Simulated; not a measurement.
Run report: Ta16H, nudged elastic band (part 2 of 2)

The same run, continued: Ta16H (defect cell, 17 atoms in the cell); DFT PBE, scalar-relativistic, plane waves, PAW, no spin polarisation; cutoff 420 eV, 4×4×4 k-mesh, Gaussian smearing of 0.1 eV. The structure derives from a Materials Project entry. It belongs to a series of runs on one base structure; here: climbing-image band for the jump of H by 1.18 A.

Geometry of the input (Å; fractional positions):
```
6.6381  0.0000  0.0000
0.0000  6.6381  0.0000
0.0000  0.0000  6.6381
Ta -0.0080  -0.0052  0.0000
Ta 0.5079  -0.0052  0.0000
Ta -0.0006  0.5017  -0.0000
Ta 0.0011  0.0005  0.5000
Ta 0.2500  0.2551  0.2579
Ta 0.5006  0.5017  -0.0000
Ta 0.4989  0.0005  0.5000
Ta 0.7500  0.2495  0.2489
Ta -0.0008  0.5009  0.5000
Ta 0.2500  0.7482  0.2507
Ta 0.2500  0.2551  0.7421
Ta 0.5008  0.5009  0.5000
Ta 0.7500  0.7491  0.2508
Ta 0.7500  0.2495  0.7511
Ta 0.2500  0.7483  0.7493
Ta 0.7500  0.7491  0.7492
H  0.2500  0.1248  0.0000
```

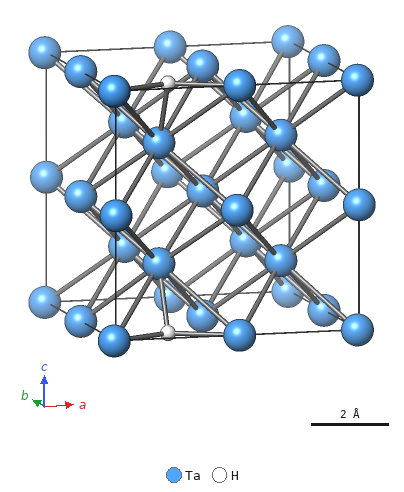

**Figure 1.** The input geometry (ball-and-stick view of the cell of the calculation, seen slightly off an axis).

**Output, continued**
```
  k-point 0: bands = ["-48.7416", "-48.7042", "-48.6836", "-48.6689", "-48.6490", "-48.6363", "-48.6302", "-48.6294", "-48.6213", "-48.6187", "-48.6084", "-48.5851", "-48.5780", "-48.5501", "-48.5469", "-48.5105", "-15.8522", "-15.8034", "-15.7992", "-15.7815", "-15.7747", "-15.7727", "-15.5038", "-15.4957", "-15.4934", "-15.4714", "-15.4446", "-15.4434", "-15.4258", "-15.3812", "-15.3784", "-15.3281", "-15.2938", "-15.2932", "-15.2044", "-15.1919", "-15.1792", "-15.1620", "-15.1445", "-15.1339", "-15.1070", "-15.0929", "-15.0834", "-15.0792", "-15.0654", "-15.0618", "-15.0464", "-15.0442", "-15.0270", "-15.0083", "-15.0027", "-14.9917", "-14.9404", "-14.9375", "-14.9255", "-14.7674", "-14.7401", "-14.7384", "-14.7217", "-14.7106", "-14.7069", "-14.7059", "-14.6913", "-14.6866", "10.0968", "11.8375", "14.0059", "14.0087", "14.1030", "14.1305", "14.1312", "14.2495", "14.2958", "14.2992", "14.6903", "14.8115", "15.0698", "15.2685", "15.2728", "16.1703", "16.5767", "16.7628", "16.7805", "16.8119", "16.8917", "16.9310", "16.9564", "16.9664", "16.9764", "17.0185", "17.0195", "17.1787", "17.3336", "17.3625", "17.7808", "17.8316", "17.9826", "18.6045", "18.8323", "18.9243", "18.9304", "18.9667", "19.0638", "19.2943", "19.3061", "19.3308", "19.3360", "19.3888", "19.4364", "19.4677", "19.5363", "19.5609", "19.6608", "19.7109", "19.7245", "20.1125", "20.1333", "20.2128", "21.4415", "21.5873", "21.6222", "21.7475", "21.8160", "21.8657", "22.0763", "22.2094"]
  k-point 1: bands = ["-48.7335", "-48.7039", "-48.6855", "-48.6806", "-48.6538", "-48.6362", "-48.6302", "-48.6287", "-48.6225", "-48.6166", "-48.6005", "-48.5849", "-48.5774", "-48.5512", "-48.5424", "-48.5145", "-15.7691", "-15.7314", "-15.7217", "-15.7141", "-15.6677", "-15.6570", "-15.6237", "-15.5923", "-15.5857", "-15.5700", "-15.5333", "-15.5174", "-15.4876", "-15.4706", "-15.4297", "-15.3490", "-15.3181", "-15.2809", "-15.2356", "-15.1982", "-15.1773", "-15.1736", "-15.1635", "-15.1295", "-15.1189", "-15.1152", "-15.1043", "-15.0522", "-15.0370", "-15.0095", "-14.9988", "-14.9611", "-14.9564", "-14.9366", "-14.9195", "-14.9055", "-14.8772", "-14.8458", "-14.8433", "-14.8134", "-14.8013", "-14.7928", "-14.7797", "-14.7624", "-14.7426", "-14.7361", "-14.7329", "-14.7055", "10.5044", "11.9705", "12.9852", "14.1283", "14.1552", "14.1954", "14.4020", "14.7009", "14.7165", "14.8903", "15.0936", "15.1454", "15.1850", "15.2289", "15.4974", "15.8048", "15.8472", "15.9636", "16.5234", "16.7309", "16.8152", "16.8496", "16.9628", "17.0809", "17.1672", "17.2520", "17.4220", "17.5048", "17.5569", "17.6389", "17.7639", "17.9462", "18.0196", "18.1085", "18.1475", "18.2423", "18.3481", "18.3934", "18.4892", "18.5279", "18.6178", "18.6587", "18.6877", "18.7742", "18.8057", "18.8642", "19.8780", "20.1634", "20.1849", "20.4520", "20.5649", "20.5979", "20.6786", "20.7416", "21.0869", "21.1239", "21.2184", "21.3583", "21.4169", "21.7781", "21.8497", "22.2169"]
  k-point 2: bands = ["-48.7335", "-48.7039", "-48.6855", "-48.6806", "-48.6538", "-48.6362", "-48.6302", "-48.6287", "-48.6225", "-48.6166", "-48.6005", "-48.5849", "-48.5774", "-48.5512", "-48.5424", "-48.5145", "-15.7691", "-15.7314", "-15.7217", "-15.7141", "-15.6677", "-15.6570", "-15.6237", "-15.5923", "-15.5857", "-15.5700", "-15.5333", "-15.5174", "-15.4876", "-15.4705", "-15.4297", "-15.3490", "-15.3181", "-15.2809", "-15.2356", "-15.1982", "-15.1773", "-15.1736", "-15.1635", "-15.1295", "-15.1189", "-15.1152", "-15.1043", "-15.0522", "-15.0370", "-15.0095", "-14.9988", "-14.9611", "-14.9564", "-14.9366", "-14.9195", "-14.9055", "-14.8772", "-14.8458", "-14.8433", "-14.8134", "-14.8013", "-14.7928", "-14.7797", "-14.7624", "-14.7426", "-14.7361", "-14.7329", "-14.7055", "10.5044", "11.9705", "12.9852", "14.1283", "14.1552", "14.1954", "14.4020", "14.7009", "14.7165", "14.8903", "15.0936", "15.1454", "15.1850", "15.2289", "15.4974", "15.8048", "15.8472", "15.9636", "16.5234", "16.7309", "16.8152", "16.8496", "16.9628", "17.0809", "17.1672", "17.2520", "17.4220", "17.5048", "17.5569", "17.6389", "17.7639", "17.9462", "18.0196", "18.1085", "18.1475", "18.2423", "18.3481", "18.3934", "18.4892", "18.5279", "18.6178", "18.6587", "18.6877", "18.7742", "18.8057", "18.8642", "19.8780", "20.1634", "20.1849", "20.4520", "20.5649", "20.5979", "20.6786", "20.7416", "21.0869", "21.1239", "21.2185", "21.3583", "21.4169", "21.7781", "21.8497", "22.2169"]
  k-point 31: bands = ["-48.7305", "-48.7124", "-48.6867", "-48.6695", "-48.6552", "-48.6375", "-48.6349", "-48.6249", "-48.6196", "-48.6145", "-48.6092", "-48.5901", "-48.5682", "-48.5486", "-48.5459", "-48.5148", "-15.7820", "-15.7334", "-15.7237", "-15.7068", "-15.6655", "-15.6599", "-15.6150", "-15.5955", "-15.5844", "-15.5687", "-15.5344", "-15.5118", "-15.4880", "-15.4748", "-15.4334", "-15.3458", "-15.3259", "-15.2853", "-15.2312", "-15.1892", "-15.1838", "-15.1654", "-15.1498", "-15.1317", "-15.1271", "-15.1080", "-15.0971", "-15.0664", "-15.0259", "-15.0151", "-15.0071", "-14.9852", "-14.9461", "-14.9422", "-14.9116", "-14.9002", "-14.8702", "-14.8401", "-14.8297", "-14.8157", "-14.8009", "-14.7965", "-14.7828", "-14.7713", "-14.7514", "-14.7375", "-14.7283", "-14.7024", "10.4189", "11.9433", "12.9581", "14.1466", "14.1590", "14.1950", "14.4995", "14.7094", "14.7795", "14.8921", "14.9745", "15.1766", "15.1911", "15.2596", "15.6289", "15.7792", "15.8677", "15.9544", "16.4862", "16.7914", "16.8547", "16.9214", "17.0010", "17.0708", "17.1978", "17.2492", "17.3943", "17.5079", "17.5284", "17.6209", "17.7398", "17.9321", "18.0850", "18.1435", "18.1851", "18.2410", "18.3540", "18.3839", "18.4693", "18.5443", "18.5844", "18.6311", "18.6773", "18.7176", "18.8302", "18.8694", "19.9070", "20.0687", "20.1761", "20.4691", "20.5054", "20.6242", "20.6720", "20.7414", "21.0420", "21.1115", "21.1633", "21.3156", "21.4815", "21.7725", "21.8327", "22.2326"]
this run last wrote the band of iteration 4 to [file]
--- NEB band (7 images, 4 band iterations, 147 SCF iterations) ---
  forward barrier  = 0.196499 eV
  backward barrier = 0.196499 eV
  lagrangian_above_aufbau_ev (what the smearing adds, to first order; not taken off the barriers): saddle image -0.038362 eV, end points -0.036787 and -0.036788 eV
  climbing image's point = of an order that was not read
  energies are F+E_penalty+E_count in eV, relative to image 0
  image     s (Å)  Δ vs image 0  max|band force component| (eV/Å)
      0    0.0000      0.000000                                 —
      1    0.1965      0.050010                          7.028e-3
      2    0.3930      0.149119                          1.897e-2
  *   3    0.5894      0.196499                          1.646e-2
      4    0.7858      0.149119                          1.897e-2
      5    0.9823      0.050010                          7.029e-3
      6    1.1788     -0.000000                                 —
  climbing-image geometry (image 3):
  cell:  # Å, volume = 292.5070 Å³
    - [6.6381247865, 0.0, 0.0]
    - [0.0, 6.6381247865, 0.0]
    - [0.0, 0.0, 6.6381247865]
  atoms:
    - { symbol: Ta, position: [-0.007887721108464396, -0.007887729576148137, 3.99249593428734e-6] }
    - { symbol: Ta, position: [0.5007783937551307, -0.0014831290144821704, 3.650629233613221e-6] }
    - { symbol: Ta, position: [-0.0014831216715170076, 0.5007784073288041, 3.649716782539164e-6] }
    - { symbol: Ta, position: [-0.0008363415485095303, -0.0008363505373374484, 0.500003516442986] }
    - { symbol: Ta, position: [0.25351363770650387, 0.2535136448347098, 0.26418888270881913] }
    - { symbol: Ta, position: [0.5006527858720907, 0.5006527928507306, 3.516042754817975e-6] }
    - { symbol: Ta, position: [0.5002768701653478, -0.0010442978732851974, 0.5000043856152148] }
    - { symbol: Ta, position: [0.7491883090949703, 0.24927590194612034, 0.24890696165299556] }
    - { symbol: Ta, position: [-0.0010442900016822537, 0.5002768785092255, 0.5000043849973469] }
    - { symbol: Ta, position: [0.24927590444318953, 0.749188307927307, 0.24890696372887988] }
    - { symbol: Ta, position: [0.25351282099302647, 0.25351283003524244, 0.7358217174544356] }
    - { symbol: Ta, position: [0.5026718935899632, 0.5026718997695983, 0.5000043426237911] }
    - { symbol: Ta, position: [0.7487695859792944, 0.7487695841067605, 0.24907950293231093] }
    - { symbol: Ta, position: [0.7491882796534829, 0.24927586779543312, 0.7511006076731265] }
    - { symbol: Ta, position: [0.24927587187668906, 0.7491882764085186, 0.7511006060807702] }
    - { symbol: Ta, position: [0.7487703135177537, 0.7487703133172666, 0.7509278569579604] }
    - { symbol: H, position: [0.19263560928273057, 0.1926356037715359, 5.040046657586008e-6] }
```

**The last band as extended XYZ (Å, eV, eV/Å)**
```
17
Lattice="6.6381 0.0000 0.0000 0.0000 6.6381 0.0000 0.0000 0.0000 6.6381" Properties=species:S:1:pos:R:3:forces:R:3 image=0 energy=-158932.34989
Ta   -0.0529   -0.0344    0.0002    0.0011  -0.0014  -0.0014
Ta    3.3718   -0.0343    0.0001   -0.0002  -0.0023  -0.0013
Ta   -0.0042    3.3302    0.0000   -0.0039   0.0004  -0.0003
Ta    0.0073    0.0034    3.3190    0.0004  -0.0105   0.0008
Ta    1.6595    1.6937    1.7121    0.0004  -0.0003  -0.0006
Ta    3.3233    3.3302    0.0000    0.0039   0.0004  -0.0001
Ta    3.3118    0.0034    3.3190   -0.0001  -0.0104   0.0007
Ta    4.9786    1.6562    1.6523   -0.0004   0.0100  -0.0007
Ta   -0.0051    3.3249    3.3191    0.0001  -0.0008   0.0003
Ta    1.6595    4.9669    1.6642    0.0001   0.0030  -0.0005
Ta    1.6595    1.6935    4.9261    0.0000   0.0008   0.0019
Ta    3.3242    3.3249    3.3191   -0.0003  -0.0006   0.0005
Ta    4.9786    4.9727    1.6646   -0.0001  -0.0023   0.0006
Ta    4.9786    1.6561    4.9860   -0.0003   0.0105  -0.0009
Ta    1.6595    4.9670    4.9739   -0.0001   0.0022   0.0000
Ta    4.9786    4.9728    4.9733   -0.0004  -0.0024   0.0022
H     1.6595    0.8283    0.0002   -0.0001   0.0037  -0.0011
17
Lattice="6.6381 0.0000 0.0000 0.0000 6.6381 0.0000 0.0000 0.0000 6.6381" Properties=species:S:1:pos:R:3:forces:R:3 image=1 energy=-158932.29988
Ta   -0.0520   -0.0413    0.0000   -0.0148   0.0335   0.0000
Ta    3.3324   -0.0154    0.0000    0.0085  -0.0002   0.0000
Ta   -0.0100    3.3294    0.0000   -0.0150   0.0247   0.0000
Ta    0.0013   -0.0077    3.3191   -0.0056   0.0242   0.0000
Ta    1.6645    1.6950    1.7372   -0.0457   0.0301  -0.0241
Ta    3.3244    3.3245    0.0000   -0.0131   0.0304   0.0000
Ta    3.3166   -0.0053    3.3191   -0.0270   0.0229   0.0000
Ta    4.9784    1.6506    1.6503   -0.0148   0.0180  -0.0024
Ta   -0.0068    3.3234    3.3191   -0.0238   0.0249   0.0000
Ta    1.6592    4.9666    1.6587   -0.0174   0.0130   0.0075
Ta    1.6645    1.6950    4.9010   -0.0457   0.0302   0.0240
Ta    3.3358    3.3288    3.3191   -0.0325   0.0044   0.0000
Ta    4.9731    4.9715    1.6563   -0.0142   0.0202   0.0051
Ta    4.9784    1.6506    4.9878   -0.0148   0.0180   0.0024
Ta    1.6592    4.9666    4.9795   -0.0174   0.0130  -0.0075
Ta    4.9731    4.9715    4.9819   -0.0142   0.0201  -0.0052
H     1.5571    0.9905    0.0000    0.3073  -0.3272   0.0000
17
Lattice="6.6381 0.0000 0.0000 0.0000 6.6381 0.0000 0.0000 0.0000 6.6381" Properties=species:S:1:pos:R:3:forces:R:3 image=2 energy=-158932.20077
Ta   -0.0541   -0.0479    0.0000   -0.0145   0.0213   0.0000
Ta    3.3213   -0.0085    0.0000   -0.0123   0.0091   0.0001
Ta   -0.0117    3.3282    0.0000   -0.0097   0.0242   0.0000
Ta   -0.0026   -0.0086    3.3191    0.0034   0.0180   0.0000
Ta    1.6738    1.6904    1.7498   -0.0442   0.0358   0.0050
Ta    3.3244    3.3228    0.0000   -0.0088   0.0287   0.0000
Ta    3.3199   -0.0073    3.3191   -0.0225   0.0147   0.0000
Ta    4.9766    1.6516    1.6510   -0.0097   0.0114  -0.0068
Ta   -0.0058    3.3214    3.3191   -0.0271   0.0290  -0.0001
Ta    1.6579    4.9692    1.6549   -0.0160   0.0119   0.0060
Ta    1.6738    1.6904    4.8884   -0.0442   0.0359  -0.0051
Ta    3.3394    3.3332    3.3191   -0.0316   0.0028   0.0000
Ta    4.9713    4.9703    1.6541   -0.0180   0.0211  -0.0029
Ta    4.9766    1.6516    4.9872   -0.0096   0.0113   0.0069
Ta    1.6579    4.9692    4.9833   -0.0160   0.0119  -0.0059
Ta    4.9713    4.9703    4.9841   -0.0180   0.0211   0.0029
H     1.4206    1.1366    0.0000    0.2989  -0.3083   0.0000
17
Lattice="6.6381 0.0000 0.0000 0.0000 6.6381 0.0000 0.0000 0.0000 6.6381" Properties=species:S:1:pos:R:3:forces:R:3 image=3 energy=-158932.15339
Ta   -0.0524   -0.0524    0.0000   -0.0036  -0.0036   0.0000
Ta    3.3242   -0.0098    0.0000    0.0049  -0.0011   0.0000
Ta   -0.0098    3.3242    0.0000   -0.0011   0.0049   0.0000
Ta   -0.0056   -0.0056    3.3191    0.0046   0.0046   0.0000
Ta    1.6829    1.6829    1.7537   -0.0013  -0.0013   0.0163
Ta    3.3234    3.3234    0.0000    0.0084   0.0084   0.0000
Ta    3.3209   -0.0069    3.3191    0.0041  -0.0059   0.0000
Ta    4.9732    1.6547    1.6523    0.0016  -0.0009   0.0006
Ta   -0.0069    3.3209    3.3191   -0.0059   0.0041   0.0000
Ta    1.6547    4.9732    1.6523   -0.0009   0.0016   0.0006
Ta    1.6828    1.6828    4.8845   -0.0013  -0.0013  -0.0165
Ta    3.3368    3.3368    3.3191   -0.0054  -0.0054   0.0000
Ta    4.9704    4.9704    1.6534   -0.0002  -0.0002  -0.0011
Ta    4.9732    1.6547    4.9859    0.0017  -0.0009  -0.0005
Ta    1.6547    4.9732    4.9859   -0.0009   0.0017  -0.0005
Ta    4.9704    4.9704    4.9848   -0.0002  -0.0002   0.0011
H     1.2787    1.2787    0.0000   -0.0044  -0.0044   0.0000
17
Lattice="6.6381 0.0000 0.0000 0.0000 6.6381 0.0000 0.0000 0.0000 6.6381" Properties=species:S:1:pos:R:3:forces:R:3 image=4 energy=-158932.20077
Ta   -0.0479   -0.0541    0.0000    0.0213  -0.0145   0.0000
Ta    3.3282   -0.0117    0.0000    0.0242  -0.0097   0.0000
Ta   -0.0085    3.3213    0.0000    0.0091  -0.0123   0.0001
Ta   -0.0086   -0.0026    3.3191    0.0180   0.0034   0.0000
Ta    1.6904    1.6738    1.7498    0.0358  -0.0442   0.0049
Ta    3.3228    3.3244    0.0000    0.0287  -0.0088   0.0000
Ta    3.3214   -0.0058    3.3191    0.0290  -0.0271  -0.0001
Ta    4.9692    1.6578    1.6549    0.0119  -0.0160   0.0060
Ta   -0.0073    3.3199    3.3191    0.0147  -0.0225   0.0000
Ta    1.6516    4.9766    1.6510    0.0114  -0.0097  -0.0069
Ta    1.6904    1.6738    4.8884    0.0359  -0.0442  -0.0051
Ta    3.3332    3.3394    3.3191    0.0028  -0.0316   0.0000
Ta    4.9703    4.9713    1.6541    0.0211  -0.0180  -0.0030
Ta    4.9692    1.6578    4.9833    0.0119  -0.0160  -0.0059
Ta    1.6516    4.9766    4.9872    0.0114  -0.0096   0.0069
Ta    4.9703    4.9713    4.9841    0.0211  -0.0180   0.0029
H     1.1366    1.4206    0.0000   -0.3083   0.2989   0.0000
17
Lattice="6.6381 0.0000 0.0000 0.0000 6.6381 0.0000 0.0000 0.0000 6.6381" Properties=species:S:1:pos:R:3:forces:R:3 image=5 energy=-158932.29988
Ta   -0.0413   -0.0520    0.0000    0.0334  -0.0148   0.0000
Ta    3.3294   -0.0100    0.0000    0.0247  -0.0150   0.0000
Ta   -0.0154    3.3324    0.0000   -0.0002   0.0085   0.0000
Ta   -0.0077    0.0013    3.3191    0.0242  -0.0056   0.0000
Ta    1.6950    1.6645    1.7372    0.0301  -0.0457  -0.0241
Ta    3.3245    3.3244    0.0000    0.0304  -0.0131   0.0000
Ta    3.3234   -0.0068    3.3191    0.0249  -0.0238   0.0000
Ta    4.9666    1.6592    1.6587    0.0130  -0.0174   0.0075
Ta   -0.0053    3.3166    3.3191    0.0229  -0.0270   0.0000
Ta    1.6506    4.9784    1.6503    0.0180  -0.0148  -0.0024
Ta    1.6950    1.6645    4.9010    0.0302  -0.0457   0.0240
Ta    3.3288    3.3358    3.3191    0.0044  -0.0325   0.0000
Ta    4.9715    4.9731    1.6563    0.0202  -0.0142   0.0051
Ta    4.9666    1.6592    4.9795    0.0130  -0.0174  -0.0075
Ta    1.6506    4.9784    4.9878    0.0180  -0.0148   0.0024
Ta    4.9715    4.9731    4.9819    0.0201  -0.0142  -0.0051
H     0.9905    1.5571    0.0000   -0.3272   0.3073   0.0000
17
Lattice="6.6381 0.0000 0.0000 0.0000 6.6381 0.0000 0.0000 0.0000 6.6381" Properties=species:S:1:pos:R:3:forces:R:3 image=6 energy=-158932.34989
Ta   -0.0344   -0.0529    0.0002   -0.0014   0.0012  -0.0014
Ta    3.3302   -0.0042    0.0000    0.0005  -0.0038  -0.0003
Ta   -0.0343    3.3718    0.0001   -0.0023  -0.0002  -0.0013
Ta    0.0034    0.0073    3.3190   -0.0105   0.0004   0.0008
Ta    1.6937    1.6595    1.7121   -0.0003   0.0004  -0.0007
Ta    3.3302    3.3233    0.0000    0.0004   0.0038  -0.0001
Ta    3.3249   -0.0051    3.3191   -0.0007   0.0002   0.0003
Ta    4.9669    1.6595    1.6642    0.0030   0.0001  -0.0005
Ta    0.0034    3.3118    3.3190   -0.0105  -0.0002   0.0007
Ta    1.6562    4.9786    1.6523    0.0100  -0.0004  -0.0008
Ta    1.6935    1.6595    4.9261    0.0009   0.0000   0.0020
Ta    3.3249    3.3242    3.3191   -0.0006  -0.0004   0.0005
Ta    4.9727    4.9786    1.6646   -0.0024  -0.0001   0.0005
Ta    4.9670    1.6595    4.9739    0.0021  -0.0001   0.0001
Ta    1.6561    4.9786    4.9860    0.0106  -0.0003  -0.0009
Ta    4.9728    4.9786    4.9733   -0.0024  -0.0004   0.0023
H     0.8283    1.6595    0.0002    0.0037  -0.0001  -0.0011
```

Timing: the PBE path search behind this (17 atoms in its input) took 22 min on 4 threads of Arm Neoverse V1, with a peak memory of 4.5 GiB. The command was `dft run input.yaml --threads 4 --pin off --max-ram 8192MiB --backend cpu --events-out ev --progress --plain --runs-dir out`. The host was shared with other jobs. The program was a development build.
